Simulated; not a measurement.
## Mending a single-point calculation on GaP

System: GaP (F-43m, 2 atoms in the cell).
Method of run A: DFT, PBEsol, plane waves, PAW.

The structure derives from an entry of the Crystallography Open Database. The geometry comes from this level: r2SCAN. Text and figures count atoms from 1; the logs count them from 0 in places.

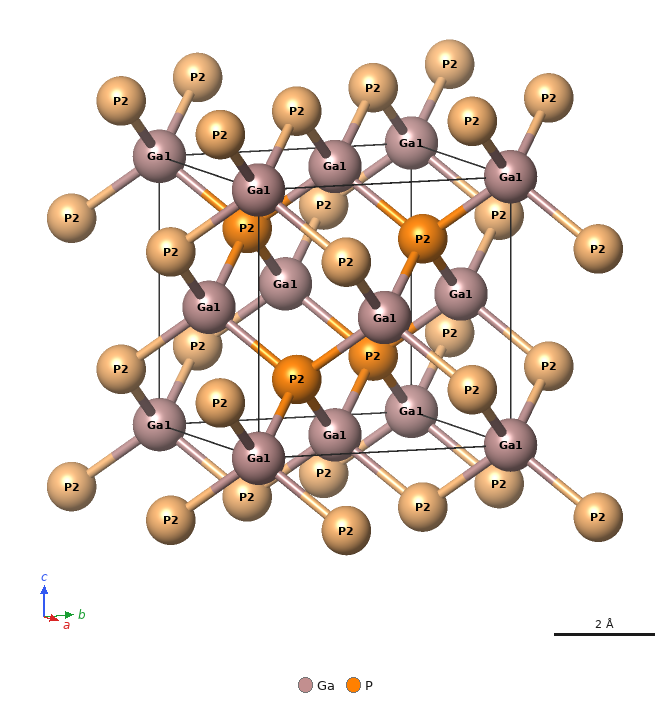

Figure 1. The structure (ball-and-stick view of the cell 4 times as large as that of the calculation, set on its symmetry axes, seen slightly off an axis; neighbours outside the cell are drawn fainter; atoms are numbered from 1 in the order of the input). Near neighbours in the crystal (not all of them lie inside the picture): Ga has 4 P at 2.36 Å; P has 4 Ga at 2.36 Å.

## Input, run A
```yaml
crystal:
  lattice:
    - [0.0, 2.725410193, 2.725410193]
    - [2.725410193, 0.0, 2.725410193]
    - [2.725410193, 2.725410193, 0.0]
  atoms:
    - { symbol: Ga, position: [0.0, 0.0, 0.0] }
    - { symbol: P, position: [0.25, 0.25, 0.25] }
kpoints:
  mp_grid: { grid: [6, 6, 6] }
hamiltonian:
  xc: pbesol
scf:
  occupations: { method: fixed }
  n_extra_bands: 4
  n_bands: 12
output:
  forces: true
  stress: true
  eigenvalues: true
```

Command:
```bash
dft run input.yaml --threads 4 --pin off --max-ram 3686MiB --backend cpu --events-out ev --progress --plain --runs-dir out
```

Hardware: 4 threads of Arm Neoverse N1, 54 GiB of memory available, shared host.

## Output (run A)
```
Error: YAML parse error: error: line 16 column 3: unknown field `n_bands`, expected one of max_iter, algorithm, n_extra_bands, self_checks, convergence, lower_state_search, omitted_lower_state_checks, lower_solution_reach, mixing, occupations, eigensolver, initial_density, exx
  --> <input>:16:3
   |
14 |   occupations: { method: fixed }
15 |   n_extra_bands: 4
16 |   n_bands: 12
   |   ^ unknown field `n_bands`, expected one of max_iter, algorithm, n_extra_bands, self_checks, convergence, lower_state_search, omitted_lower_state_checks, lower_solution_reach, mixing, occupations, eigensolver, initial_density, exx
17 | output:
18 |   forces: true
   |
```

> What should be changed in this input?

Some settings of this run were drawn to be unusual or wrong. The program refused the input: “YAML parse error: error: line 16 column 3: unknown field `n_bands`, expected one of max_iter, algorithm, n_extra_bands, self_checks, convergence, lower_state_search, omitted_lower_state_checks, lower_solution_reach, mixing, occupations, eigensolver, initial_density, exx --> <input>:16:3 | 14 | occupations: { method: …”

A run of the same system that converges differs from this input as follows (lines with − go, lines with + come):
```diff
-  n_bands: 12
```

## Output, shortened to warnings, some set-up lines, iterations and results (run B)
```
Basis set: ecut = 420 eV, 749 PW (Γ), exchange–correlation on 54×54×54 points (8 copies of the dense FFT grid, shifted against one another)
Symmetry: 24 space group operations
k-points: 16 of 216 (time reversal used)
Initial density: superposition of atomic densities (neutral atoms: chi_scale 0, normalization atom), corrected by the library's trained network
[...]
SCF iter   1: F=—  HF=-4484.043911 eV  |F-HF|=—  |Δ(HF+E_count)|=         —  Δρ=4.08e-3  dr2=1.11e-2  ethr=1.77e-3  ⟨swp⟩=5.0  Hψ=1098  notcnv=0  defer=27
SCF iter   2: F=—  HF=-4484.039604 eV  |F-HF|=—  |Δ(HF+E_count)|=   4.31e-3  Δρ=1.60e-3  dr2=8.31e-4  ethr=6.19e-5  ⟨swp⟩=3.1  Hψ=442  notcnv=0  defer=28
SCF iter   3: F=—  HF=-4484.039463 eV  |F-HF|=—  |Δ(HF+E_count)|=   1.41e-4  Δρ=4.71e-4  dr2=1.00e-4  ethr=4.62e-6  ⟨swp⟩=2.5  Hψ=401  notcnv=0  defer=30
SCF iter   4: F=—  HF=-4484.039439 eV  |F-HF|=—  |Δ(HF+E_count)|=   2.35e-5  Δρ=2.33e-4  dr2=1.54e-5  ethr=5.57e-7  ⟨swp⟩=2.0  Hψ=377  notcnv=0  defer=26
SCF iter   5: F=—  HF=-4484.039445 eV  |F-HF|=—  |Δ(HF+E_count)|=   5.96e-6  Δρ=3.58e-5  dr2=2.80e-7  ethr=8.55e-8  ⟨swp⟩=2.1  Hψ=263  notcnv=0  defer=21
SCF iter   6: F=-4484.039445 eV  HF=-4484.039445 eV  |F-HF|=1.61e-8  |Δ(HF+E_count)|=   3.13e-7  Δρ=8.40e-6  dr2=1.53e-8  ethr=5.56e-10  ⟨swp⟩=9.2  Hψ=1269  notcnv=0
SCF 1 converged in 6 iterations: F = -4484.039445 eV  dr2 = 1.53e-8
SCF converged after 6 iterations
Free energy (F): -4484.039445 eV
Harris-Foulkes:  -4484.039445 eV  (|F-HF|=1.61e-8)
Internal energy: -4484.039445 eV  (E = F + TS)
E sigma→0 (E₀):  -4484.039445 eV
Fermi energy:    6.999605 eV
--- Per-component energies (eV) ---
  E_band       = -60.301823
  E_kinetic    = 186.140775
  E_local      = -2201.984942  (includes V_loc(G=0)·N_el)
  E_nonlocal   = 460.133146
  E_hartree    = 1016.719312
  E_xc         = -129.645057
  E_vxc        = -118.980157  (∫ρ·V_xc dr)
  E_paw        = -2503.743857  (= ΣΔE_a)
  E_vpaw       = -419.044542  (= ΣTr[D̂ρ^β])
  E_aug_tail   = -0.000106  (compensation charges beyond the density's cutoff)
  E_ewald      = -1312.567790
  E_core_change = 0.909074  (= ΣΔE_core)
  E_smearing   = -0.000000  (= −TS)
  E_closure    = 0.000000  (closes the sum)
  Σ components = -4484.039445   (vs F -4484.039445, Δ=0.00e0)
--- Forces (eV/Å), atoms counted from 1 ---
  atom   1  Ga     0.00000000    -0.00000000    -0.00000000
  atom   2  P     -0.00000000     0.00000000     0.00000000
  max |Σ_I F_I| component: 1.67e-16 eV/Å
--- Stress (GPa, compression-positive) ---
       -0.543979      -0.000000      -0.000000
       -0.000000      -0.543979       0.000000
       -0.000000       0.000000      -0.543979
  P = ⅓ Tr σ = -0.5440 GPa (-5.440 kbar)
```

## The two runs side by side

| quantity | run A | run B |
| --- | --- | --- |
| outcome | refused | converged |
| free energy per atom (eV) | – | −2242.0197 |
| gap on the mesh (eV) | – | 1.51 |
| pressure (GPa) | – | −0.54 |
| volume per atom (Å³) | – | 20.24 |
| largest force (eV/Å) | – | 0.000 |
| SCF iterations | – | 6 |
| irreducible k-points | – | 16 |
| plane waves at Γ | – | 749 |
